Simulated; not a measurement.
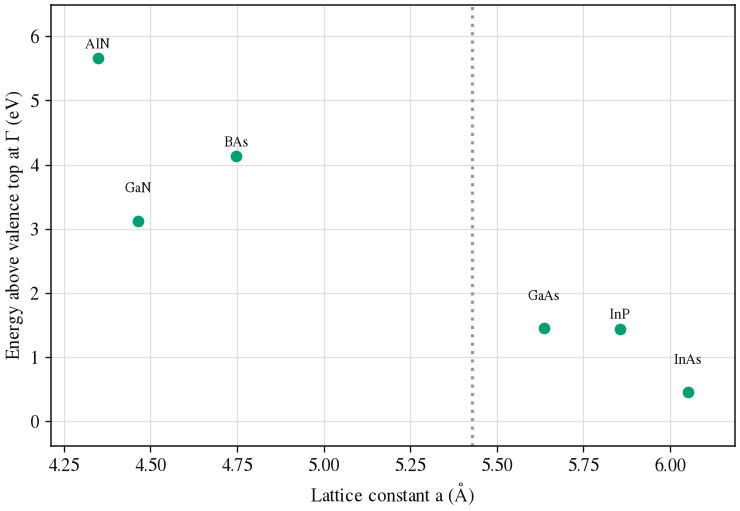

Lowest conduction level at Γ, counted from the valence-band top at Γ, for seven zincblende crystals against the lattice constant, each in the cell that this method relaxed. All by the program with HSEsol, without spin-orbit coupling, no moments; potentials: built-in PAW.

| compound | a (Å) | k mesh | Γ (eV) | smallest gap found (eV) |
| --- | --- | --- | --- | --- |
| AlN | 4.349 | 5×5×5 | 5.65 | 5.11 |
| GaN | 4.465 | 5×5×5 | 3.13 | 3.12 |
| BAs | 4.748 | 5×5×5 | 4.13 | 1.76 |
| GaAs | 5.636 | 4×4×4 | 1.44 | 1.45 |
| InP | 5.855 | 4×4×4 | 1.44 | 1.44 |
| InAs | 6.052 | 4×4×4 | 0.45 | 0.45 |

**GaP (a = 5.430 Å, dotted line) is left out. Estimate its value at Γ.**

A straight line through the other values at Γ gives 2.12 eV. The run gives 2.84 eV at Γ, so the line misses by 0.73 eV: a straight line in the lattice constant doesn't capture this level.

**Does the value at Γ follow the lattice constant?**

Loosely: it tends to fall by about 2.4 eV per Å (correlation −0.91). More than one element changes from compound to compound, so size isn't the only cause. The lowest value is 0.45 eV (InAs) and the highest 5.65 eV (AlN).

The k mesh is coarse, so the values aren't converged, least of all with exact exchange. The PAW data sets were made with another functional. Spin-orbit coupling is left out, which matters for In and As. The usual form of AlN is wurtzite. The usual form of GaN is wurtzite. In AlN, BAs and GaP the smallest gap lies off the points plotted.

Cost: 7 timed runs behind this (HSEsol cell relaxation; inputs of 2 atoms) took 34 s to 2.4 min of wall time each (median 62 s), on 2 threads of Intel Xeon at 2.5 GHz (Skylake/Cascade Lake) or Intel Xeon at 2.7 GHz. Launch command: `dft run input.yaml --threads 2 --pin off --max-ram 5632MiB --backend cpu --events-out ev --progress --plain --runs-dir out`. The hosts were shared, and the program was a development build.
